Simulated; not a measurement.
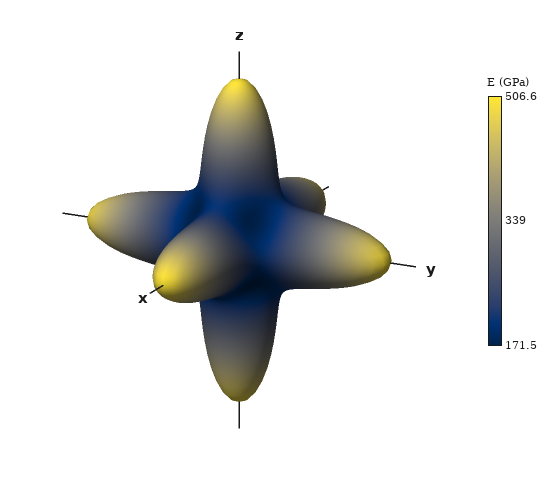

Plotted: Young's modulus as a surface whose radius and colour give its value in each direction for HfO₂, space group Fm-3m (No. 225).

The given structure:
```yaml
crystal:
  lattice:
    - [0.00000, 2.55750, 2.55750]
    - [2.55750, 0.00000, 2.55750]
    - [2.55750, 2.55750, 0.00000]
  atoms:
    - { symbol: Hf, position: [0.00000, 0.00000, 0.00000] }
    - { symbol: O, position: [0.75000, 0.75000, 0.75000] }
    - { symbol: O, position: [0.25000, 0.25000, 0.25000] }
```

Calculation: plane-wave DFT, no spin polarisation; elastic constants in Voigt order on the axes of the given cell. Level: PBE.

```csv
setting,value
k mesh,7×7×7
occupations,fixed
potentials,built-in PAW
wave cutoff,420 eV
density cutoff,1680 eV
program settings,"xc grid level 2, xc grid task forces"
```

> Between which limits does E lie over all directions?

Over all directions E runs from 171 to 507 GPa, a ratio of 3.0, a strong anisotropy.

> What is E along the Cartesian axes and along their diagonal?

E is 507 GPa along x, y and z alike, and 171 GPa along the body diagonal x + y + z.

The PBE elastic-constant run behind this (3 atoms in its input) took 14 s of wall time on 2 threads of AMD EPYC 7R43 (Zen 3), with a peak memory of 0.39 GiB. Command: `dft run input.yaml --threads 2 --pin off --max-ram 5632MiB --backend cpu --events-out ev --progress --plain --runs-dir out`. The host was shared, and the program was a development build.
